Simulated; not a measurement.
## Band-structure calculation, with input and output: TiO

TiO (2 atoms in the cell), computed with DFT, PBE, all-electron LAPW, non-relativistic, no spin polarisation.

The structure derives from an entry of the Crystallography Open Database. It belongs to a series of runs on one base structure; here: no relativity. Figures and captions count atoms from 1; the log counts them from 0 in places.

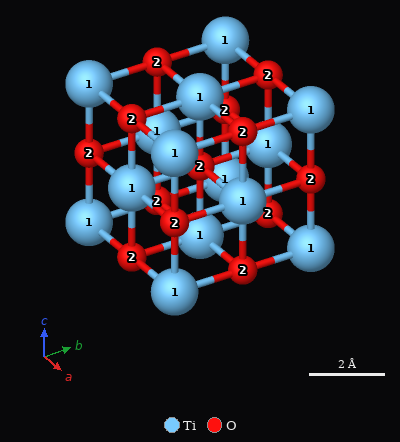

**Figure 1.** The structure as given in the input (ball-and-stick view of the cell 4 times as large as that of the calculation, set on its symmetry axes, seen at an oblique angle; atoms are numbered from 1 in the order of the input). Near neighbours in the crystal (not all of them lie inside the picture): Ti has 6 O at 2.15 Å; O has 6 Ti at 2.15 Å.

Input:
```yaml
crystal:
  lattice:
    - [0.0, 2.1465, 2.1465]
    - [2.1465, 0.0, 2.1465]
    - [2.1465, 2.1465, 0.0]
  atoms:
    - { symbol: Ti, position: [0.0, 0.0, 0.0] }
    - { symbol: O, position: [0.5, 0.5, 0.5] }
kpoints:
  mp_grid: { grid: [16, 16, 16] }
  band_path:
    path:
      - [0.0, 0.0, 0.0]
      - [0.5, 0.0, 0.5]
      - [0.625, 0.25, 0.625]
      - [0.375, 0.375, 0.75]
      - [0.0, 0.0, 0.0]
      - [0.5, 0.5, 0.5]
      - [0.5, 0.25, 0.75]
      - [0.5, 0.0, 0.5]
    npoints: 5
scf:
  occupations: { method: fermi_dirac, width: 0.05 }
hamiltonian:
  xc: pbe
  pseudopotentials:
    kind: all_electron
    lapw: { basis_error: 0.00025 }
    relativity: none
output:
  forces: true
  stress: true
  eigenvalues: true
```

Output:
```
LAPW: plane waves up to 10.236 Å⁻¹, error target 2.5e-4 eV per atom; O in spheres of 0.992 Å, 8 of its electrons in bands, Dirac shells []; Ti in spheres of 1.154 Å, 20 of its electrons in bands, Dirac shells [] (how accurate: hamiltonian.pseudopotentials.lapw.basis_error, Limitations)
Engine: dft, aarch64-unknown-linux-gnu
Pseudopotentials: kind: all_electron
Pseudopotential: Ti, LAPW, valence charge 20, lapw/all_electron/none/Ti, Schrödinger's equation, point nucleus
Pseudopotential: O, LAPW, valence charge 8, lapw/all_electron/none/O, Schrödinger's equation, point nucleus
Functional definition: PBE
  parameter kappa = 0.804
  parameter beta = 0.06672455060314922
  exchange = pbe_x(kappa = kappa, mu = beta*pi^2/3)
  correlation = pbe_c(beta = beta)
Crystal: 2 atoms, lattice volume = 19.780 Å³
Basis set: ecut = 399.1780178033465 eV, 339 PW (Γ), exchange–correlation at level 2
Bands: 18, of which v1, the nominal top of the filled ones, is band 14 counted from 1 (13 counted from 0)
Symmetry: 48 space group operations
Space group: Fm-3m (ITA 225), of the structure as read, at distance tolerance 2.7e-5 Å
k-points: 145 of 4096
Non-local potential: Ti, projectors of the file, none
Non-local potential: O, projectors of the file, none
Initial density: superposition of atomic densities (chi_scale 0.1, normalization cell, long waves kept (reshape's long-wave potential 0.00 eV rms))
Initial wavefunctions: plane waves of lowest kinetic energy (no species holds an atomic orbital)
Functional: x = pbe(κ = 0.804, μ = 0.2195149727645171), c = pbe(β = 0.06672455060314922)
iter 1 solved again at ethr=6.84e-3 eV; its pass at ethr=1.00e-1 eV (dr2=1.91e0 eV) is discarded
SCF iter   1: F=—  HF=-25161.472283 eV  |F-HF|=—  |Δ(HF+E_count)|=         —  Δρ=9.36e-2  dr2=1.91e0  ethr=6.84e-3  ⟨swp⟩=2.0  Hψ=16597  notcnv=0
preconditioner: auto → none  [metal: Δε(μ)=0.006 eV  Ē_g=12.338 eV  σ=0.050 eV  W_gap=0.03  n_scr=8 (ndim 8)  ℏωp=26.4 eV  f_vac=0.000  D(μ)=1.10/eV (n_scr^D=14)  sad-step TF]
iter 2 solved again at ethr=9.13e-5 eV; its pass at ethr=6.83e-3 eV (dr2=2.56e-2 eV) is discarded
SCF iter   2: F=—  HF=-25160.557159 eV  |F-HF|=—  |Δ(HF+E_count)|=   9.15e-1  Δρ=1.68e-2  dr2=2.56e-2  ethr=9.13e-5  ⟨swp⟩=2.4  Hψ=29953  notcnv=0
automatic band count: the SCF goes on with 22 bands, as 18 were too few: the levels above may hold too much charge
SCF iter   3: F=—  HF=-25160.394812 eV  |F-HF|=—  |Δ(HF+E_count)|=   1.62e-1  Δρ=1.47e-2  dr2=5.06e-2  ethr=9.13e-5  ⟨swp⟩=3.0  Hψ=10313  notcnv=0
SCF iter   4: F=—  HF=-25160.399705 eV  |F-HF|=—  |Δ(HF+E_count)|=         —  Δρ=5.29e-3  dr2=6.49e-3  ethr=9.13e-5  ⟨swp⟩=2.0  Hψ=9603  notcnv=0
the basis was enlarged: its passes take 932.1 KiB over the memory plan, 1 of 1 planned eigensolver slots
SCF iter   5: F=—  HF=-25160.395088 eV  |F-HF|=—  |Δ(HF+E_count)|=   4.62e-3  Δρ=1.90e-3  dr2=8.50e-4  ethr=2.32e-5  ⟨swp⟩=2.0  Hψ=8625  notcnv=0
SCF iter   6: F=—  HF=-25160.394656 eV  |F-HF|=—  |Δ(HF+E_count)|=   4.32e-4  Δρ=4.28e-4  dr2=4.00e-5  ethr=3.04e-6  ⟨swp⟩=2.0  Hψ=8628  notcnv=0
SCF iter   7: F=—  HF=-25160.394648 eV  |F-HF|=—  |Δ(HF+E_count)|=   7.33e-6  Δρ=5.84e-5  dr2=7.11e-7  ethr=1.43e-7  ⟨swp⟩=2.0  Hψ=8628  notcnv=0
SCF iter   8: F=-25160.394648 eV  HF=-25160.394648 eV  |F-HF|=2.18e-11  |Δ(HF+E_count)|=   2.61e-7  Δρ=2.29e-6  dr2=7.51e-10  ethr=2.54e-9  ⟨swp⟩=2.0  Hψ=8628  notcnv=0
SCF 1 converged in 8 iterations: F = -25160.394648 eV  dr2 = 7.51e-10
```

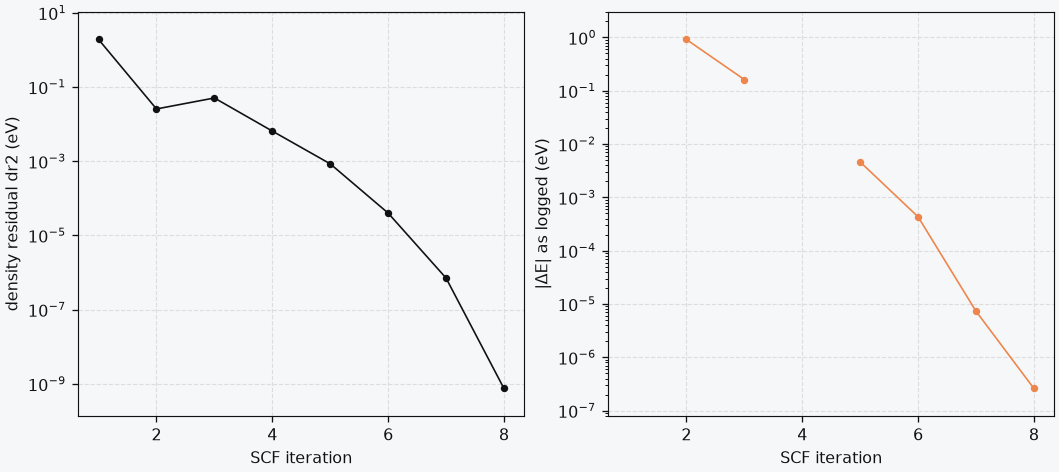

**Figure 2.** Convergence of the self-consistent field: density residual dr2 and size of the energy change against the SCF iteration. The residual falls almost steadily, with no more than small rises.

```
NSCF: frozen V_eff on 36 k-points
SCF converged after 8 iterations
Free energy (F): -25160.394648 eV
Harris-Foulkes:  -25160.394648 eV  (|F-HF|=2.18e-11)
Internal energy: -25160.383535 eV  (E = F + TS)
E sigma→0 (E₀):  -25160.389092 eV
Entropy (-TS):   -0.011113 eV (-5.557 meV/atom)
Fermi energy:    17.650281 eV
--- Per-component energies (eV) ---
  E_band       = -4614.783124
  E_kinetic    = 25130.930202
  E_xc         = -1375.675574
  E_electrostatic = -48915.638163  (all electrons and nuclei)
  E_smearing   = -0.011113  (= −TS)
  E_closure    = 0.000000  (closes the sum)
  E_atoms      = -25144.044953  (free atoms, spherical and without spin; not in F)
  Σ components = -25160.394648   (vs F -25160.394648, Δ=0.00e0)
  Basis errors (estimates in eV, not in F): energy 8.1e-5 per atom: plane waves 7.1e-5 (3.8e-5 summed), levels above the bands 1.2e-139, relativity 0.0e0, radial functions 1.0e-5, core shells 1.8e-15; eigenvalues (radial functions only) 3.6e-6; not estimated: angular momenta, meshes, grids; target (lapw.basis_error) 2.5e-4; muffin-tin radii O 0.992 Å, Ti 1.154 Å
--- Forces (eV/Å), atoms counted from 1 ---
  atom   1  Ti     0.00000000    -0.00000000     0.00000000
  atom   2  O     -0.00000000     0.00000000     0.00000000
  max |Σ_I F_I| component: 6.18e-30 eV/Å
--- Stress (GPa, compression-positive) ---
       -1.152509      -0.000000       0.000000
       -0.000000      -1.152509       0.000000
        0.000000       0.000000      -1.152509
  P = ⅓ Tr σ = -1.1525 GPa (-11.525 kbar)
--- Band table (eV; the first three rows and the last of 145) ---
  k-point 0: bands = ["-508.3944", "-490.8393", "-420.9138", "-420.9138", "-420.9138", "-39.4458", "-16.2444", "-16.2444", "-16.2444", "-4.4788", "12.0851", "12.0851", "12.0851", "16.6342", "16.6342", "16.6342", "17.9070", "17.9070", "18.5546", "29.9237", "36.4681", "36.4681"]
  k-point 1: bands = ["-508.3944", "-490.8393", "-420.9138", "-420.9138", "-420.9138", "-39.4423", "-16.2712", "-16.2464", "-16.2464", "-4.4291", "11.8572", "11.9704", "11.9704", "16.6742", "16.7088", "16.7088", "18.0579", "18.0579", "18.7711", "29.9840", "36.3292", "36.3623"]
  k-point 2: bands = ["-508.3944", "-490.8393", "-420.9138", "-420.9138", "-420.9138", "-39.4321", "-16.3468", "-16.2520", "-16.2520", "-4.2874", "11.2750", "11.6721", "11.6721", "16.7788", "16.9171", "16.9171", "18.4701", "18.4701", "19.3448", "30.0477", "35.9928", "35.9928"]
  k-point 144: bands = ["-508.3944", "-490.8393", "-420.9138", "-420.9138", "-420.9138", "-39.3208", "-16.5918", "-16.5918", "-16.4763", "-3.5399", "10.0132", "10.0572", "10.0572", "17.3694", "17.3694", "19.3079", "19.5343", "20.4951", "27.5162", "27.5162", "28.4863", "31.8702"]
```

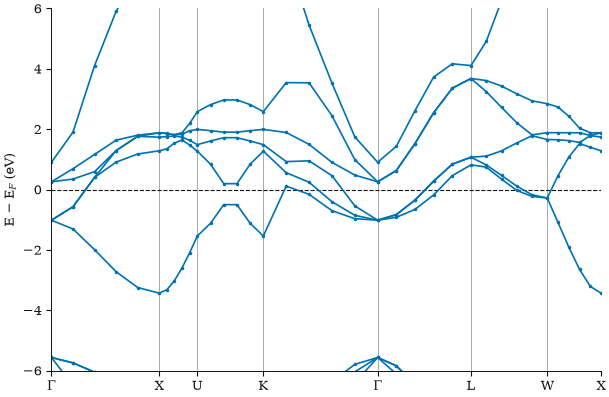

**Figure 3.** Band structure along Γ–X–U–K–Γ–L–W–X, with energies from the Fermi level. Bands cross the Fermi level: a metal at this level of theory.

Key numbers:

| quantity | value |
| --- | --- |
| outcome | converged |
| space group (tolerance 0.01 Å) | Fm-3m (225) |
| electrons in bands (core shells apart) | 28 |
| free energy | −25160.3946 eV |
| Fermi energy | 17.650 eV |
| pressure | −1.15 GPa |
| electronic character | metal |
| largest force (length of the vector) | under 0.001 eV/Å |
| hardware | 1 thread of an Arm (aarch64) CPU, shared host |
| wall time | 61 s |
| peak memory | 0.61 GiB |
